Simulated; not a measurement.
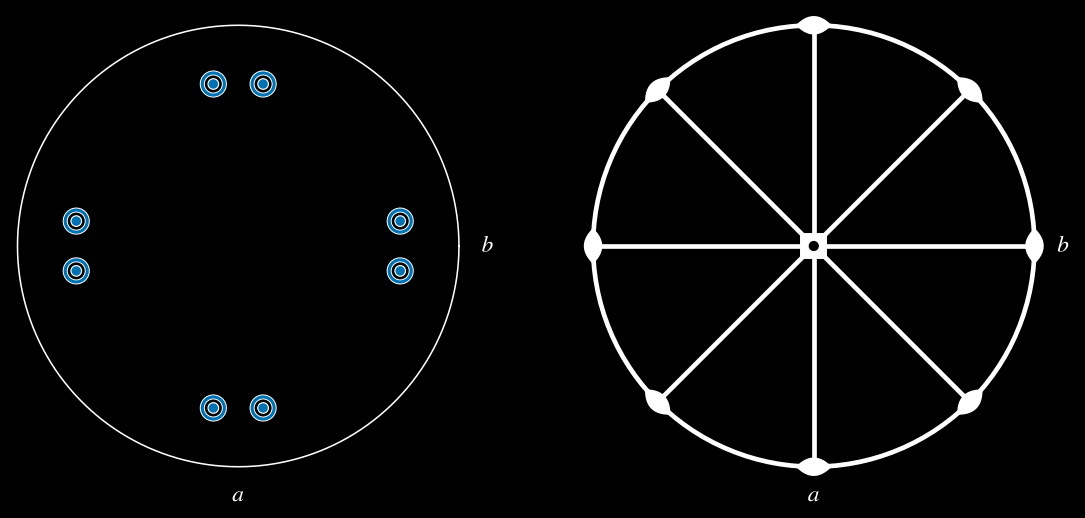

Stereographic projection: filled dots lie in the upper hemisphere, open rings in the lower; heavy lines are mirror planes (a heavy rim: a mirror in the plane of the page); lens, triangle, square and hexagon are 2-, 3-, 4- and 6-fold axes, a lens in an open square is −4, a triangle in an open hexagon −6; thin dashed diameters join the ends of axes that lie in the page; a small open circle marks inversion. The c axis points at the viewer. Left: one general form; right: the symmetry elements. Computed from the symmetry operations of a computed or model structure of composition NbRu.

**Name the crystal class.**

4/mmm (D4h), order 16, tetragonal system: one fourfold axis, four twofold axes, five mirror planes, an inversion centre.

**Can such a crystal be piezoelectric, pyroelectric or chiral?**

It is centrosymmetric, so neither piezoelectric nor pyroelectric; it is not chiral.

Cost: a run of the r2SCAN fixed-volume relaxation behind this (2 atoms in its input) needed 34 s of wall time on one thread of Arm Neoverse V2, with a peak memory of 0.52 GiB. The host was shared, and the program was a development build.
